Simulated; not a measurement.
Consider this structure.

```yaml
crystal:
  lattice:
    - [2.79825, 0.00000, 0.00000]
    - [-1.39913, 2.42336, 0.00000]
    - [0.00000, 0.00000, 4.16243]
  atoms:
    - { symbol: Li, position: [0.66667, 0.33333, 0.50000] }
    - { symbol: Pd, position: [0.00000, 0.00000, 0.00000] }
```

Say what kind of structure these coordinates give.

Its composition is LiPd. Its lattice is primitive hexagonal, its space group P-6m2 (No. 187). In the cell are 1 Li, 1 Pd, which makes 1 formula unit. Li is surrounded by six Li and six Pd in a distorted anticuboctahedral arrangement (2.80 Å to Li, 2.63 Å to Pd). Around each Pd lie six Li and six Pd in a distorted anticuboctahedral arrangement (2.63 Å to Li, 2.80 Å to Pd). The bonds build a three-dimensional framework.

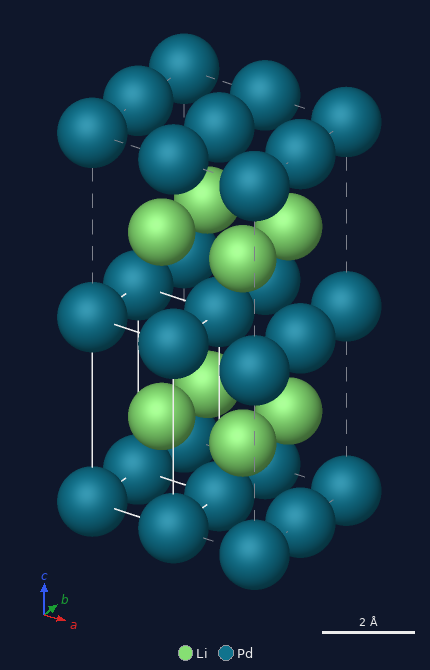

The figure gives a spheres-only picture of the atoms, viewed slightly off an axis. The structure is repeated 2×2×2 times; solid lines mark one conventional unit cell.

It goes back to a structure as deposited in the Crystallography Open Database. Atoms and cell were optimised with the program, DFT PBE, scalar-relativistic, plane waves, PAW.

Cost: a run of the PBE cell relaxation behind this (2 atoms in its input) needed 22 s of wall time on one thread of Intel Xeon 6975P-C (Granite Rapids), with a peak memory of 0.45 GiB. The host was shared, so the time is rough. The program was a development build.
